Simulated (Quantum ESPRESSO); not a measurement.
# Geometry relaxation of In (part 1 of 3)

In (slab, 5 atoms in the cell), computed with Kohn-Sham DFT of a periodic cell, LDA, JTH 2.0 LDA, no spin polarisation (Quantum ESPRESSO 7.5).

The structure derives from an entry of the Crystallography Open Database. The run did not end well.

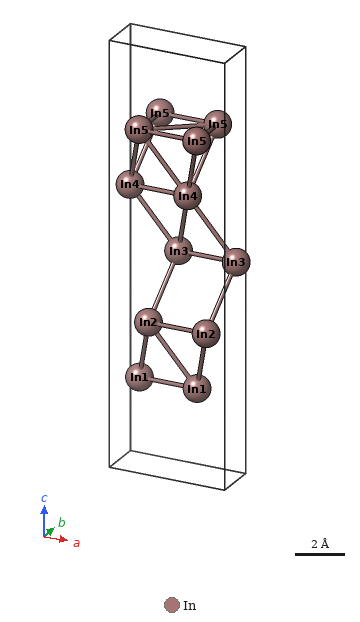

*The input geometry (ball-and-stick view of the 2 × 1 repeat of the cell, with the vacuum cut short, seen slightly off an axis; atoms are numbered from 1 in the order of the input). An atom can appear more than once, as a periodic image.*

Near neighbours in the periodic cell (some may lie outside the picture): In has 9 In at 3.25 to 3.38 Å; In has 12 In at 3.25 to 3.38 Å.

## The input
```
&CONTROL
  calculation = 'relax'
  prefix = 'pwscf'
  outdir = './tmp'
  pseudo_dir = './pseudo'
  tprnfor = .true.
  disk_io = 'low'
  nstep = 30
  forc_conv_thr = 0.001
  etot_conv_thr = 0.0001
  max_seconds = 2720
/
&SYSTEM
  ibrav = 0
  celldm(1) = 8
  nat = 5
  ntyp = 2
  ecutwfc = 45
  ecutrho = 270
  nbnd = 43
  occupations = 'smearing'
  smearing = 'mv'
  degauss = 0.01469973
/
&ELECTRONS
  conv_thr = 1d-07
  electron_maxstep = 150
  mixing_beta = 0.3
  mixing_mode = 'local-TF'
  tqr = .true.
/
&IONS
  upscale = 10
  ion_dynamics = 'bfgs'
/
ATOMIC_SPECIES
In   114.8180 In.LDA_PW-JTH.UPF
In9  114.8180 In.LDA_PW-JTH.UPF
CELL_PARAMETERS alat
  0.7682445343900   0.0000000000000   0.0000000000000
 -0.3841222671950   0.6993260364554   0.0000000000000
  0.0000000000000   0.0000000000000   6.1111451379295
ATOMIC_POSITIONS crystal
In9    0.3017029605    0.6034059209    0.2898995527  0 0 0
In9    0.6034059209    0.2068118419    0.3949497763  0 0 0
In     0.9051088814    0.8102177628    0.5000000000
In     0.2068118419    0.4136236837    0.6050502237
In     0.5085148023    0.0170296047    0.7101004473
K_POINTS automatic
4 4 1 0 0 0
```

Machine: 2 threads of Intel Xeon @ 2.90GHz (Ice Lake), 64 GiB of memory available, shared host.

Command:
```bash
OMP_NUM_THREADS=1 mpirun -n 2 pw.x -in pw.in > pw.out
```

## Output
```
This program is part of the open-source Quantum ESPRESSO suite
     for quantum simulation of materials; please cite
         "P. Giannozzi et al., J. Phys.:Condens. Matter 21 395502 (2009);
         "P. Giannozzi et al., J. Phys.:Condens. Matter 29 465901 (2017);
         "P. Giannozzi et al., J. Chem. Phys. 152 154105 (2020);
          URL
     in publications or presentations arising from this work. More details at

     file In.LDA_PW-JTH.UPF: wavefunction(s)  0S 5P 0P 4D 0D renormalized
     file In.LDA_PW-JTH.UPF: wavefunction(s)  0S 5P 0P 4D 0D renormalized
     Message from routine setup:
     using ibrav=0 with symmetry is DISCOURAGED, use correct ibrav instead

     Subspace diagonalization in iterative solution of the eigenvalue problem:
     a serial algorithm will be used

     --------------------
     sticks:   dense  smooth     PW     G-vecs:    dense   smooth      PW
     Min         370     247     73                63004    34281    5517
     Max         371     248     74                63015    34286    5526
     Sum         741     495    147               126019    68567   11043

     Using Slab Decomposition

     bravais-lattice index     =            0
     lattice parameter (alat)  =       8.0000  a.u.
     unit-cell volume          =    1681.0156 (a.u.)^3
     number of atoms/cell      =            5
     number of atomic types    =            2
     number of electrons       =        65.00
     number of Kohn-Sham states=           43
     kinetic-energy cutoff     =      45.0000  Ry
     charge density cutoff     =     270.0000  Ry
     scf convergence threshold =      1.0E-07
     mixing beta               =       0.3000
     number of iterations used =            8  local-TF  mixing
     energy convergence thresh.=      1.0E-04
     force convergence thresh. =      1.0E-03
     Exchange-correlation= SLA PW NOGX NOGC
                           (   1   4   0   0   0   0   0)
     nstep                     =           30

     celldm(1)=   8.000000  celldm(2)=   0.000000  celldm(3)=   0.000000
     celldm(4)=   0.000000  celldm(5)=   0.000000  celldm(6)=   0.000000

     crystal axes: (cart. coord. in units of alat)
               a(1) = (   0.768245   0.000000   0.000000 )
               a(2) = (  -0.384122   0.699326   0.000000 )
               a(3) = (   0.000000   0.000000   6.111145 )

     reciprocal axes: (cart. coord. in units 2 pi/alat)
               b(1) = (  1.301669  0.714974 -0.000000 )
               b(2) = (  0.000000  1.429948  0.000000 )
               b(3) = (  0.000000 -0.000000  0.163635 )

     PseudoPot. # 1 for In read from file:
     In.LDA_PW-JTH.UPF
     Pseudo is Projector augmented-wave + core cor, Zval = 13.0
     Generated using ATOMPAW code
     Shape of augmentation charge: BESSEL
     Using radial grid of 1088 points,  6 beta functions with:
                l(1) =   0
                l(2) =   0
                l(3) =   1
                l(4) =   1
                l(5) =   2
                l(6) =   2
     Q(r) pseudized with 0 coefficients

     PseudoPot. # 2 for In read from file:
     In.LDA_PW-JTH.UPF
     Pseudo is Projector augmented-wave + core cor, Zval = 13.0
     Generated using ATOMPAW code
     Shape of augmentation charge: BESSEL
     Using radial grid of 1088 points,  6 beta functions with:
                l(1) =   0
                l(2) =   0
                l(3) =   1
                l(4) =   1
                l(5) =   2
                l(6) =   2
     Q(r) pseudized with 0 coefficients

     atomic species   valence    mass     pseudopotential
     In               13.00   114.81800     In( 1.00)
     In9              13.00   114.81800     In( 1.00)

      2 Sym. Ops. (no inversion) found

   Cartesian axes

     site n.     atom                  positions (alat units)
         1        In9    tau(   1) = (   0.0000000   0.4219775   1.7716182  )
         2        In9    tau(   2) = (   0.3841223   0.1446289   2.4135954  )
         3        In     tau(   3) = (   0.3841223   0.5666064   3.0555726  )
         4        In     tau(   4) = (   0.0000000   0.2892578   3.6975497  )
         5        In     tau(   5) = (   0.3841223   0.0119092   4.3395269  )

     number of k points=     7  Marzari-Vanderbilt smearing, width (Ry)=  0.0147
                       cart. coord. in units 2pi/alat
        k(    1) = (   0.0000000   0.0000000   0.0000000), wk =   0.1250000
        k(    2) = (   0.0000000   0.3574870   0.0000000), wk =   0.2500000
        k(    3) = (   0.0000000  -0.7149741   0.0000000), wk =   0.1250000
        k(    4) = (   0.3254172   0.1787435   0.0000000), wk =   0.5000000
        k(    5) = (   0.3254172   0.5362306   0.0000000), wk =   0.5000000
        k(    6) = (  -0.6508344  -0.3574870   0.0000000), wk =   0.2500000
        k(    7) = (  -0.6508344   0.0000000   0.0000000), wk =   0.2500000

     Dense  grid:   126019 G-vectors     FFT dimensions: (  36,  36, 256)

     Smooth grid:    68567 G-vectors     FFT dimensions: (  27,  27, 216)
     Real space treatment of Q(r)

     Check: negative core charge=   -0.000004

     Initializing real-space augmentation for DENSE grid
     Message from routine real_space_q:
     integrated real space q too different from target q
     Largest difference:   0.000026 for atom type # 1

     Initial potential from superposition of free atoms

     starting charge      64.9862, renormalised to      65.0000

     negative rho (up, down):  1.762E-03 0.000E+00
     Starting wfcs are   90 randomized atomic wfcs
     Checking if some PAW data can be deallocated...

     Self-consistent Calculation

     iteration #  1     ecut=    45.00 Ry     beta= 0.30
     Davidson diagonalization with overlap
     ethr =  1.00E-02,  avg # of iterations =  6.3

     Threshold (ethr) on eigenvalues was too large:
     Diagonalizing with lowered threshold

     Davidson diagonalization with overlap
     ethr =  2.81E-04,  avg # of iterations =  4.1

     negative rho (up, down):  8.386E-04 0.000E+00

     total energy              =   -2001.63339465 Ry
     estimated scf accuracy    <       0.18928285 Ry

     iteration #  2     ecut=    45.00 Ry     beta= 0.30
     Davidson diagonalization with overlap
     ethr =  2.91E-04,  avg # of iterations =  2.1

     negative rho (up, down):  3.973E-04 0.000E+00

     total energy              =   -2001.60671412 Ry
     estimated scf accuracy    <       0.12765688 Ry

     iteration #  3     ecut=    45.00 Ry     beta= 0.30
     Davidson diagonalization with overlap
     ethr =  1.96E-04,  avg # of iterations =  1.9

     negative rho (up, down):  9.784E-06 0.000E+00

     total energy              =   -2001.61790704 Ry
     estimated scf accuracy    <       0.00646671 Ry

     iteration #  4     ecut=    45.00 Ry     beta= 0.30
     Davidson diagonalization with overlap
     ethr =  9.95E-06,  avg # of iterations =  8.4

     negative rho (up, down):  4.399E-06 0.000E+00

     total energy              =   -2001.61923719 Ry
     estimated scf accuracy    <       0.01086947 Ry

     iteration #  5     ecut=    45.00 Ry     beta= 0.30
     Davidson diagonalization with overlap
     ethr =  9.95E-06,  avg # of iterations =  1.0

     negative rho (up, down):  2.328E-06 0.000E+00

     total energy              =   -2001.61931912 Ry
     estimated scf accuracy    <       0.01079779 Ry

     iteration #  6     ecut=    45.00 Ry     beta= 0.30
     Davidson diagonalization with overlap
     ethr =  9.95E-06,  avg # of iterations =  1.0

     negative rho (up, down):  2.622E-07 0.000E+00

     total energy              =   -2001.61815173 Ry
     estimated scf accuracy    <       0.01202529 Ry

     iteration #  7     ecut=    45.00 Ry     beta= 0.30
     Davidson diagonalization with overlap
     ethr =  9.95E-06,  avg # of iterations =  3.1

     negative rho (up, down):  1.633E-07 0.000E+00

     total energy              =   -2001.61858369 Ry
     estimated scf accuracy    <       0.00486233 Ry

     iteration #  8     ecut=    45.00 Ry     beta= 0.30
     Davidson diagonalization with overlap
     ethr =  7.48E-06,  avg # of iterations =  1.3

     negative rho (up, down):  3.853E-07 0.000E+00

     total energy              =   -2001.61807423 Ry
     estimated scf accuracy    <       0.00327910 Ry

     iteration #  9     ecut=    45.00 Ry     beta= 0.30
     Davidson diagonalization with overlap
     ethr =  5.04E-06,  avg # of iterations =  3.0

     negative rho (up, down):  2.424E-06 0.000E+00

     total energy              =   -2001.61806446 Ry
     estimated scf accuracy    <       0.00104841 Ry

     iteration # 10     ecut=    45.00 Ry     beta= 0.30
     Davidson diagonalization with overlap
     ethr =  1.61E-06,  avg # of iterations =  6.0

     negative rho (up, down):  5.530E-04 0.000E+00

     total energy              =   -2001.61791287 Ry
     estimated scf accuracy    <       0.00044927 Ry

[... 211 further cycles ...]
     iteration #  6     ecut=    45.00 Ry     beta= 0.30
     Davidson diagonalization with overlap
     ethr =  3.99E-10,  avg # of iterations =  2.0

     negative rho (up, down):  1.593E-03 0.000E+00

     total energy              =   -2001.62147045 Ry
     estimated scf accuracy    <       0.00000003 Ry

     iteration #  7     ecut=    45.00 Ry     beta= 0.30
     Davidson diagonalization with overlap
     ethr =  3.99E-11,  avg # of iterations =  2.0

     negative rho (up, down):  1.582E-03 0.000E+00

     End of self-consistent calculation

          k = 0.0000 0.0000 0.0000 (  8585 PWs)   bands (ev):

   -11.6339 -11.6109 -11.5752 -11.5593 -11.5026 -11.4858 -11.4844 -11.4638
   -11.4230 -11.4132 -11.3913 -11.3892 -11.3810 -11.3621 -11.3356 -11.3110
   -11.3044 -11.2926 -11.2482 -11.2409 -11.1547 -11.1390 -11.1191 -11.0600
   -11.0157  -6.5157  -5.8573  -4.9651  -3.6985  -1.9251   0.4881   2.5895
     4.7183   6.3033   7.1712   7.2317   9.0252   9.2511  10.5206  11.1946
    11.6607  11.8317  11.9402

          k = 0.0000 0.3575 0.0000 (  8598 PWs)   bands (ev):

   -11.6753 -11.6567 -11.5727 -11.5096 -11.4921 -11.4759 -11.4591 -11.4435
   -11.4033 -11.3976 -11.3911 -11.3801 -11.3728 -11.3615 -11.3576 -11.2858
   -11.2216 -11.2171 -11.2017 -11.1438 -11.1378 -11.1219 -11.0993 -11.0969
   -11.0362  -5.3342  -4.6770  -3.7910  -2.5484  -0.8745   1.7458   3.5363
     4.3735   4.8922   5.6026   5.9593   6.9002   7.3884   8.1359   8.2716
     8.5371   9.1175   9.8093

          k = 0.0000-0.7150 0.0000 (  8574 PWs)   bands (ev):

   -11.7312 -11.7140 -11.6399 -11.5725 -11.5574 -11.4939 -11.4797 -11.4570
   -11.4276 -11.4264 -11.4153 -11.3979 -11.3144 -11.3064 -11.2550 -11.2459
   -11.2362 -11.1446 -11.1187 -11.0664 -11.0469 -11.0469 -11.0177 -11.0092
   -10.9866  -1.8622  -1.7527  -1.3948  -1.0559  -0.2357   0.0434   1.1084
     1.1618   2.6508   2.7314   5.1768   5.3886   6.9765   7.1214   7.7719
     8.4846   9.0559   9.3966

          k = 0.3254 0.1787 0.0000 (  8556 PWs)   bands (ev):

   -11.6084 -11.5958 -11.5169 -11.5076 -11.4946 -11.4773 -11.4554 -11.4486
   -11.4241 -11.4148 -11.4017 -11.3832 -11.3813 -11.3439 -11.3309 -11.2758
   -11.2359 -11.2263 -11.2019 -11.1604 -11.1517 -11.1400 -11.1353 -11.1151
   -11.0173  -5.2422  -4.5874  -3.7043  -2.4661  -0.7752   1.8242   3.7524
     5.0711   5.6633   5.8128   6.5450   7.3723   7.6502   8.2014   8.3049
     8.3495   8.8396   9.0014

          k = 0.3254 0.5362 0.0000 (  8592 PWs)   bands (ev):

   -11.5830 -11.5489 -11.5430 -11.5282 -11.5139 -11.4971 -11.4695 -11.4624
   -11.4548 -11.4202 -11.3942 -11.3834 -11.3332 -11.3100 -11.2617 -11.2442
   -11.2264 -11.2163 -11.1746 -11.1576 -11.1316 -11.1210 -11.0628 -11.0287
   -11.0162  -2.8695  -2.2375  -1.3964  -0.2666   0.9304   2.2351   2.5053
     2.8235   3.4005   3.5071   4.2319   4.6541   4.9556   5.5977   6.1252
     6.3268   7.1639   7.8930

          k =-0.6508-0.3575 0.0000 (  8546 PWs)   bands (ev):

   -11.6814 -11.6704 -11.6105 -11.5838 -11.5479 -11.5020 -11.4836 -11.4635
   -11.4561 -11.4431 -11.3999 -11.3717 -11.3281 -11.2954 -11.2587 -11.2344
   -11.2162 -11.1636 -11.1179 -11.0790 -11.0587 -11.0414 -11.0148 -10.9890
   -10.9522  -1.5385  -1.4163  -0.9931  -0.5205   0.1191   0.4144   1.3458
     1.4863   2.7926   3.1182   5.3507   5.9560   6.5277   6.8858   7.4702
     7.9942   8.3434   9.4220

          k =-0.6508 0.0000 0.0000 (  8535 PWs)   bands (ev):

   -11.5730 -11.5621 -11.5516 -11.5422 -11.5157 -11.4909 -11.4902 -11.4603
   -11.4536 -11.4248 -11.4048 -11.3954 -11.3170 -11.2814 -11.2763 -11.2482
   -11.2251 -11.2212 -11.1757 -11.1405 -11.1233 -11.1034 -11.0600 -11.0105
   -10.9564  -2.5851  -1.9528  -1.1179   0.0002   1.3660   2.2537   2.3694
     2.7259   3.0235   3.5587   3.7174   4.9577   5.0268   5.5187   6.1285
     6.5316   7.0205   7.8546

     the Fermi energy is     2.9861 ev
```

Run time: the LDA relaxation behind this (5 atoms in its input) lasted 10 min of wall time on 2 MPI ranks of Intel Xeon Platinum 8375C (Ice Lake). The machine was shared with other jobs.
